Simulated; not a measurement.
## Mending a single-point calculation on BP

System: BP (P1, 8 atoms in the cell).
Method of run 1: DFT, scan0x, plane waves, PAW.

The structure derives from an entry of the Crystallography Open Database. Text and figures count atoms from 1; the logs count them from 0 in places.

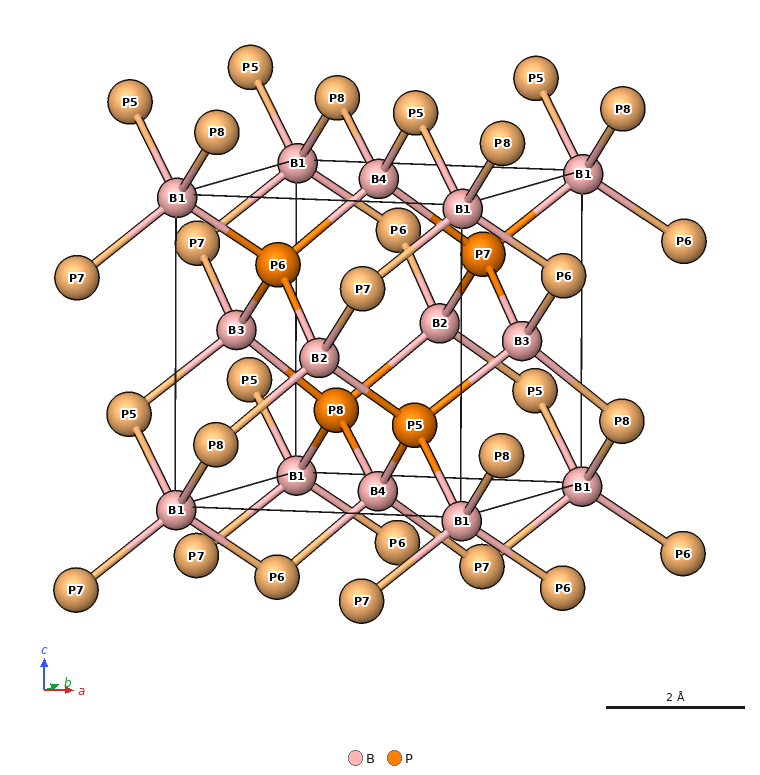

Fig. 1: The structure (ball-and-stick view of the cell of the calculation, set on other vectors, seen slightly off an axis; neighbours outside the cell are drawn fainter; atoms are numbered from 1 in the order of the input). An atom can appear more than once, as a periodic image.

### The input, run 1
```yaml
crystal:
  lattice:
    - [4.5650058691, 0.0197819088, -0.0181793283]
    - [-0.0197819088, -4.4594619708, 0.0499730136]
    - [0.0181793283, 0.0499730136, -4.5011490999]
  atoms:
    - { symbol: B, position: [0.0131442036, -0.0009226111, -0.0111620069] }
    - { symbol: B, position: [0.5069654003, 0.5031285265, -0.0004593277] }
    - { symbol: B, position: [0.4901379699, 0.0031549773, 0.5020239153] }
    - { symbol: B, position: [-0.0135186074, 0.5078306231, 0.5207844854] }
    - { symbol: P, position: [0.7436550884, 0.7267053358, 0.7365456032] }
    - { symbol: P, position: [0.2443433365, 0.2549445602, 0.7562321322] }
    - { symbol: P, position: [0.2497613892, 0.7556643832, 0.2415599414] }
    - { symbol: P, position: [0.7655112196, 0.249494205, 0.2544752571] }
basis:
  ecutwfc: 420
kpoints:
  mp_grid: { grid: [6, 6, 6] }
hamiltonian:
  xc: scan0x
scf:
  occupations: { method: gaussian, width: 0.05 }
  max_iter: 100
output:
  forces: true
  eigenvalues: true
  stress: true
```

Launched with:
```bash
dft run input.yaml --threads 2 --pin off --max-ram 5120MiB --backend cpu --events-out ev --progress --plain --runs-dir out
```

Hardware: 2 threads of Arm Neoverse V1, 24 GiB of memory available, shared host.

### Output (run 1)
```
Error: YAML parse error: error: line 20 column 7: hamiltonian.xc: unknown variant `scan0x`, expected one of `lda`, `lda-pw`, `pw92`, `pbe`, `pbesol`, `rpbe`, `revpbe`, `blyp`, `pbe0`, `revpbe0`, `b3lyp`, `b3lyp5`, `hse06`, `wpbeh`, `hiss`, `lc_wpbe`, `cam_b3lyp`, `hf`, `r2scan`, `r2scanh`, `r2scan0`, `r2scan50`
  --> <input>:20:7
   |
18 |   mp_grid: { grid: [6, 6, 6] }
19 | hamiltonian:
20 |   xc: scan0x
   |       ^ hamiltonian.xc: unknown variant `scan0x`, expected one of `lda`, `lda-pw`, `pw92`, `pbe`, `pbesol`, `rpbe`, `revpbe`, `blyp`, `pbe0`, `revpbe0`, `b3lyp`, `b3lyp5`, `hse06`, `wpbeh`, `hiss`, `lc_wpbe`, `cam_b3lyp`, `hf`, `r2scan`, `r2scanh`, `r2scan0`, `r2scan50`
21 | scf:
22 |   occupations: { method: gaussian, width: 0.05 }
   |
```

**Diagnose this run and give a change of the input that cures it.**

A setting was made wrong on purpose: an unknown functional (`hamiltonian.xc`). The program refused the input: “YAML parse error: error: line 20 column 7: hamiltonian.xc: unknown variant `scan0x`, expected one of `lda`, `lda-pw`, `pw92`, `pbe`, `pbesol`, `rpbe`, `revpbe`, `blyp`, `pbe0`, `revpbe0`, `b3lyp`, `b3lyp5`, `hse06`, `wpbeh`, `hiss`, `lc_wpbe`, `cam_b3lyp`, `hf`, `r2scan`, `r2scanh`, `r2scan0`, `r2scan50` …”

A run of the same system that converges differs from this input as follows (lines with − go, lines with + come):
```diff
-  xc: scan0x
+  xc: pbe
-  max_iter: 100
```

### Output, shortened to warnings, some set-up lines, iterations and results (run 2)
```
Basis set: ecut = 420 eV, 1805 PW (Γ), exchange–correlation on 64×60×64 points (8 copies of the dense FFT grid, shifted against one another)
Symmetry: 1 space group operations
k-points: 112 of 216 (time reversal used)
Initial density: superposition of atomic densities (neutral atoms: chi_scale 0, normalization atom), corrected by the library's trained network
[...]
SCF iter   1: F=—  HF=-3649.034779 eV  |F-HF|=—  |Δ(HF+E_count)|=         —  Δρ=1.69e-3  dr2=2.88e-3  ethr=1.77e-3  ⟨swp⟩=7.4  Hψ=16483  notcnv=0  defer=16
SCF iter   2: F=—  HF=-3649.035759 eV  |F-HF|=—  |Δ(HF+E_count)|=   9.80e-4  Δρ=8.43e-4  dr2=5.06e-4  ethr=9.01e-6  ⟨swp⟩=2.0  Hψ=5270  notcnv=0  defer=85
SCF iter   3: F=—  HF=-3649.035921 eV  |F-HF|=—  |Δ(HF+E_count)|=   1.62e-4  Δρ=2.61e-4  dr2=5.30e-5  ethr=1.58e-6  ⟨swp⟩=2.4  Hψ=4155  notcnv=0  defer=31
SCF iter   4: F=—  HF=-3649.035942 eV  |F-HF|=—  |Δ(HF+E_count)|=   2.14e-5  Δρ=5.59e-5  dr2=2.98e-6  ethr=1.66e-7  ⟨swp⟩=2.9  Hψ=4471  notcnv=0  defer=31
SCF iter   5: F=—  HF=-3649.035944 eV  |F-HF|=—  |Δ(HF+E_count)|=   1.87e-6  Δρ=1.48e-5  dr2=1.73e-7  ethr=9.31e-9  ⟨swp⟩=2.8  Hψ=4785  notcnv=0  defer=31
SCF iter   6: F=-3649.035944 eV  HF=-3649.035944 eV  |F-HF|=2.42e-9  |Δ(HF+E_count)|=   1.85e-7  Δρ=2.96e-6  dr2=7.45e-9  ethr=3.13e-10  ⟨swp⟩=9.0  Hψ=11932  notcnv=0
SCF 1 converged in 6 iterations: F = -3649.035944 eV  dr2 = 7.45e-9
SCF converged after 6 iterations
Free energy (F): -3649.035944 eV
Harris-Foulkes:  -3649.035944 eV  (|F-HF|=2.42e-9)
Internal energy: -3649.035944 eV  (E = F + TS)
E sigma→0 (E₀):  -3649.035944 eV
Fermi energy:    10.186084 eV
--- Per-component energies (eV) ---
  E_band       = 94.495132
  E_kinetic    = 491.800929
  E_local      = -270.359549  (includes V_loc(G=0)·N_el)
  E_nonlocal   = 181.230560
  E_hartree    = 68.500072
  E_xc         = -380.938233
  E_vxc        = -404.058608  (∫ρ·V_xc dr)
  E_paw        = -2592.188024  (= ΣΔE_a)
  E_vpaw       = -41.118402  (= ΣTr[D̂ρ^β])
  E_aug_tail   = 0.000001  (compensation charges beyond the density's cutoff)
  E_ewald      = -1147.081699
  E_smearing   = -0.000000  (= −TS)
  E_closure    = 0.000000  (closes the sum)
  Σ components = -3649.035944   (vs F -3649.035944, Δ=0.00e0)
--- Forces (eV/Å), atoms counted from 1 ---
  atom   1  B     -1.49176400     0.64708520    -0.56416858
  atom   2  B     -0.26401146     0.91718131    -0.78924333
  atom   3  B      0.89091976     0.14166435     0.46125089
  atom   4  B      2.83281860     1.75526528     2.92735002
  atom   5  P     -1.33276667    -4.01193629    -2.12845002
  atom   6  P      0.79147111    -0.18880204     0.56491149
  atom   7  P     -0.12577309     0.35689081    -0.86429508
  atom   8  P     -1.30089105     0.38265036     0.39263822
  max |Σ_I F_I| component: 6.38e-6 eV/Å
--- Stress (GPa, compression-positive) ---
        3.346505       0.488921       4.868159
        0.488921       9.361010       5.709415
        4.868160       5.709415       6.991011
  P = ⅓ Tr σ = 6.5662 GPa (65.662 kbar)
```

### The two runs side by side

| quantity | run 1 | run 2 |
| --- | --- | --- |
| outcome | refused | converged |
| free energy per atom (eV) | – | −456.1295 |
| gap on the mesh (eV) | – | 0.69 |
| pressure (GPa) | – | 6.57 |
| volume per atom (Å³) | – | 11.45 |
| largest force (eV/Å) | – | 4.733 |
| SCF iterations | – | 6 |
| irreducible k-points | – | 112 |
| plane waves at Γ | – | 1805 |
